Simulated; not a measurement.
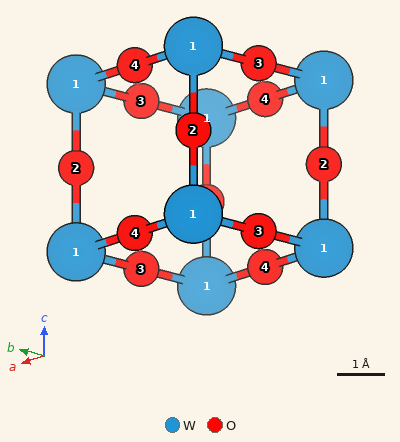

*The structure as given in the input (ball-and-stick view of the cell of the calculation, seen at an oblique angle; atoms are numbered from 1 in the order of the input).*

Near neighbours in the crystal (not all of them lie inside the picture): W has 6 O at 1.89 Å; O has 2 W at 1.89 Å.

**Single-point calculation, with input and output: WO₃**

System: WO₃ (4 atoms in the cell).
Method: DFT, LDA, plane waves, PAW, no spin polarisation.

The structure derives from a Materials Project entry. Figures and captions count atoms from 1; the log counts them from 0 in places.

### Input file
```yaml
crystal:
  lattice:
    - [3.7762132908, 0.0, 0.0]
    - [0.0, 3.7762132908, 0.0]
    - [0.0, 0.0, 3.7762132908]
  atoms:
    - { symbol: W, position: [0.0, 0.0, 0.0] }
    - { symbol: O, position: [0.0, 0.0, 0.5] }
    - { symbol: O, position: [0.0, 0.5, 0.0] }
    - { symbol: O, position: [0.5, 0.0, 0.0] }
basis:
  ecutwfc: 420
kpoints:
  mp_grid: { grid: [10, 10, 10] }
hamiltonian:
  xc: lda
scf:
  occupations: { method: fixed }
  algorithm: density_mixing
output:
  forces: true
  eigenvalues: true
  stress: true
```

Run on 1 thread of Intel Xeon @ 2.70GHz, 189 GiB of memory available, shared host.

Run as:
```bash
dft run input.yaml --threads 1 --pin off --max-ram 3072MiB --backend cpu --events-out ev --progress --plain --runs-dir out
```

### Log
```
Engine: dft, x86_64-unknown-linux-gnu
Pseudopotentials: kind: paw
Pseudopotential: W, paw, valence charge 14, recommended cutoff 420 eV (normal), W.paw
Pseudopotential: O, paw, valence charge 6, recommended cutoff 420 eV (normal), O.paw
Functional definition: SPW92
  exchange = slater_x
  correlation = pw_c
Crystal: 4 atoms, lattice volume = 53.848 Å³
Basis set: ecut = 420 eV, 1021 PW (Γ)
Bands: 20, of which v1, the nominal top of the filled ones, is band 16 counted from 1 (15 counted from 0)
Symmetry: 48 space group operations
Space group: Pm-3m (ITA 221), of the structure as read, at distance tolerance 3.8e-5 Å
k-points: 56 of 1000
Non-local potential: W, projectors of the file, l = 0: 3, l = 1: 2, l = 2: 2, l = 3: 1
Non-local potential: O, projectors of the file, l = 0: 2, l = 1: 2, l = 2: 1
PAW form: soft (Blöchl's): semilocal exchange-correlation on the pseudo side does not see the compensation charge
PAW frozen core: W, regenerated for the run's functional, and the local potential with it (the file was generated under x = pbe(κ = 0.804, μ = 0.2195149727645171), c = pbe(β = 0.06672455060314922))
PAW frozen core: O, regenerated for the run's functional, and the local potential with it (the file was generated under x = pbe(κ = 0.804, μ = 0.2195149727645171), c = pbe(β = 0.06672455060314922))
PAW one-centre angular grid: W, 590 points (default); XC on 64 Gauss nodes
PAW one-centre angular grid: O, 110 points (default); XC on 64 Gauss nodes
Initial density: superposition of atomic densities (neutral atoms: chi_scale 0, normalization atom), corrected by the library's trained network
Initial wavefunctions: pseudopotential atomic-orbital guess
Functional: x = slater, c = lda
SCF iter   1: F=—  HF=-11796.700716 eV  |F-HF|=—  |Δ(HF+E_count)|=         —  Δρ=1.97e-2  dr2=2.03e-1  ethr=1.77e-3  ⟨swp⟩=4.7  Hψ=4882  notcnv=0  defer=87
preconditioner: auto → Resta (q_TF=auto, 2.502 Å⁻¹)  ε∞=5.8  [insulator: Δε(μ)=0.257 eV  Ē_g=11.269 eV  n_scr=18 (ndim 8)  ℏωp=24.8 eV  f_vac=0.193  ε∞_Penn≈5.8]
SCF iter   2: F=—  HF=-11796.663359 eV  |F-HF|=—  |Δ(HF+E_count)|=   3.74e-2  Δρ=7.73e-3  dr2=2.42e-2  ethr=6.34e-4  ⟨swp⟩=2.5  Hψ=2208  notcnv=0  defer=87
SCF iter   3: F=—  HF=-11796.658349 eV  |F-HF|=—  |Δ(HF+E_count)|=   5.01e-3  Δρ=2.25e-3  dr2=1.75e-3  ethr=7.57e-5  ⟨swp⟩=2.0  Hψ=1750  notcnv=0  defer=99
SCF iter   4: F=—  HF=-11796.657987 eV  |F-HF|=—  |Δ(HF+E_count)|=   3.62e-4  Δρ=3.02e-4  dr2=7.82e-5  ethr=5.48e-6  ⟨swp⟩=2.4  Hψ=1872  notcnv=0  defer=101
SCF iter   5: F=—  HF=-11796.658021 eV  |F-HF|=—  |Δ(HF+E_count)|=   3.41e-5  Δρ=1.01e-4  dr2=1.22e-5  ethr=2.44e-7  ⟨swp⟩=2.3  Hψ=1710  notcnv=0  defer=15
SCF iter   6: F=—  HF=-11796.658028 eV  |F-HF|=—  |Δ(HF+E_count)|=   6.70e-6  Δρ=4.63e-5  dr2=1.75e-6  ethr=3.80e-8  ⟨swp⟩=2.5  Hψ=1690  notcnv=0  defer=19
SCF iter   7: F=-11796.658029 eV  HF=-11796.658029 eV  |F-HF|=5.46e-8  |Δ(HF+E_count)|=   1.20e-6  Δρ=5.42e-6  dr2=1.60e-8  ethr=3.13e-10  ⟨swp⟩=6.8  Hψ=5860  notcnv=0
SCF 1 converged in 7 iterations: F = -11796.658029 eV  dr2 = 1.60e-8
  greatest PAW one-centre occupation: 1.000 electrons in one spin orbital (limit 2), on the W atom at site 0 (counted from 0), in its partial waves of l = 0
SCF converged after 7 iterations
Free energy (F): -11796.658029 eV
Harris-Foulkes:  -11796.658029 eV  (|F-HF|=5.46e-8)
Internal energy: -11796.658029 eV  (E = F + TS)
E sigma→0 (E₀):  -11796.658029 eV
Fermi energy:    6.028352 eV
--- Per-component energies (eV) ---
  E_band       = -351.024107
  E_kinetic    = 969.069325
  E_local      = -2706.679869  (includes V_loc(G=0)·N_el)
  E_nonlocal   = 152.685342
  E_hartree    = 993.592294
  E_xc         = -479.146045
  E_vxc        = -514.082428  (∫ρ·V_xc dr)
  E_paw        = -8750.137804  (= ΣΔE_a)
  E_vpaw       = -239.207153  (= ΣTr[D̂ρ^β])
  E_aug_tail   = 0.007690  (compensation charges beyond the density's cutoff)
  E_ewald      = -1976.622880
  E_core_change = 0.573917  (= ΣΔE_core)
  E_smearing   = -0.000000  (= −TS)
  E_closure    = 0.000000  (closes the sum)
  Σ components = -11796.658029   (vs F -11796.658029, Δ=0.00e0)
--- Forces (eV/Å), atoms counted from 1 ---
  atom   1  W      0.00000000     0.00000000     0.00000000
  atom   2  O      0.00000000     0.00000000     0.00000000
  atom   3  O      0.00000000     0.00000000     0.00000000
  atom   4  O      0.00000000    -0.00000000    -0.00000000
  max |Σ_I F_I| component: 2.66e-29 eV/Å
--- Stress (GPa, compression-positive) ---
       -0.006434       0.000000       0.000000
        0.000000      -0.006434      -0.000000
        0.000000       0.000000      -0.006434
  P = ⅓ Tr σ = -0.0064 GPa (-0.064 kbar)
--- Band table (eV; the first three rows and the last of 56) ---
  k-point 0: bands = ["-68.5956", "-32.8512", "-32.8512", "-32.8512", "-12.2611", "-11.4162", "-11.4162", "2.8974", "2.8974", "2.8974", "4.8049", "4.8049", "4.8049", "4.9729", "4.9729", "4.9729", "6.5873", "6.5873", "6.5873", "11.9554"]
  k-point 1: bands = ["-68.5956", "-32.8589", "-32.8508", "-32.8508", "-12.2068", "-11.4139", "-11.3400", "2.5787", "2.8748", "2.8748", "4.4527", "4.4527", "4.6064", "4.7719", "4.9271", "4.9271", "6.5930", "7.1377", "7.1377", "11.9566"]
  k-point 2: bands = ["-68.5955", "-32.8789", "-32.8497", "-32.8497", "-12.0964", "-11.4076", "-11.0869", "1.5952", "2.7873", "2.7873", "3.8828", "3.8828", "4.0607", "4.6890", "4.9254", "4.9254", "6.6078", "8.1543", "8.1543", "11.9599"]
  k-point 55: bands = ["-68.5949", "-32.9213", "-32.9213", "-32.9213", "-9.9773", "-9.9773", "-9.9773", "-1.2659", "-1.2659", "-0.6610", "0.4161", "0.4161", "0.4161", "6.0284", "6.0284", "6.0284", "11.6794", "11.6794", "11.6794", "14.6878"]
```

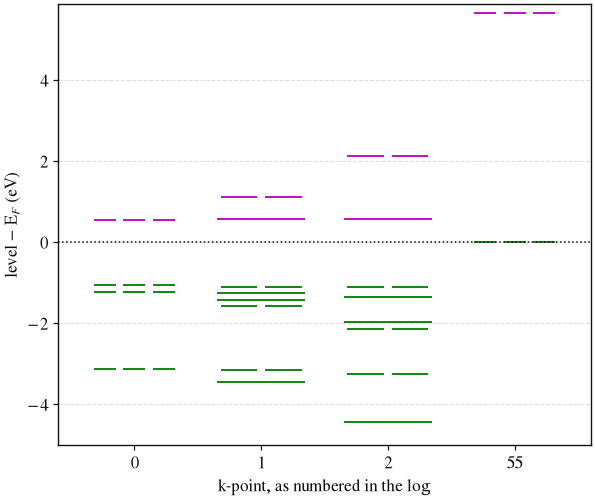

*Kohn–Sham levels near the Fermi level (dotted) at the few k-points that the log prints; levels within 0.02 eV of each other stand side by side.*

Among these points the highest filled and lowest empty levels are 0.56 eV apart, which is the gap on the mesh.

### Summary

```tsv
quantity	value
outcome	converged
space group (tolerance 0.01 Å)	Pm-3m (221)
electrons treated	32
free energy	−11796.6580 eV
Fermi energy	6.028 eV
gap on the k-point mesh	0.56 eV
pressure	−0.01 GPa
largest force (length of the vector)	under 0.001 eV/Å
wall time	4.8 s
peak memory	0.35 GiB
```

### Remarks

Settings chosen away from the usual ones: scf.algorithm set to density_mixing. Spin–orbit coupling is left out, which matters for W.
